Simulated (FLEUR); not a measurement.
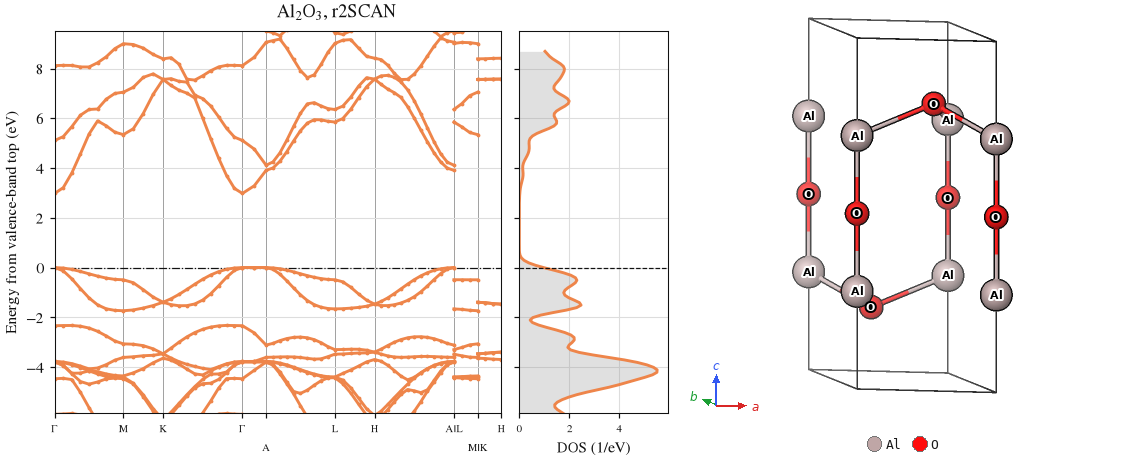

Band structure and density of states, beside the structure. Energies are counted from the top of the valence band. The DOS curve is built from the levels of the k mesh with Gaussians 0.55 eV wide, which also blur the band edges; ripples of that width can come from the mesh.

Structure: Al2O3, space group P-3m1 (No. 164), 5 atoms in the cell; a = 3.017 Å, c = 7.575 Å (hexagonal axes).

Computed with FLEUR MaX-R8.1 (later development tree): r2SCAN, all-electron, no spin polarisation, no spin-orbit coupling, 10×10×4 k mesh.

### What does the band structure say about the gap?

The material is gapped. The gap along this path is 2.98 eV and direct: both edges lie at Γ.

### Where is the tallest peak of the filled states in the window?

Within the window shown, the tallest peak of the filled states lies 4.1 eV under the valence-band top, at about 5.5 states per eV and cell.

### How much do the top valence band and the lowest conduction band disperse along the path?

The top valence band spans 1.5 eV and the lowest conduction band 4.6 eV.

The meta-GGA is that of a development version, with a GGA for the radial functions and cores and without core tails. LDA, GGA and most meta-GGA functionals understate gaps. The usual form of Al2O3 is corundum.

Cost: the r2SCAN band structure behind this (5 atoms in its input) took 35 min on one thread of Arm Neoverse V1. Command: `inpgen -f crystal.txt -profile fastHighL; fleur_MPI; fleur_MPI (bands)`. The host was shared with other jobs, which can slow a run.
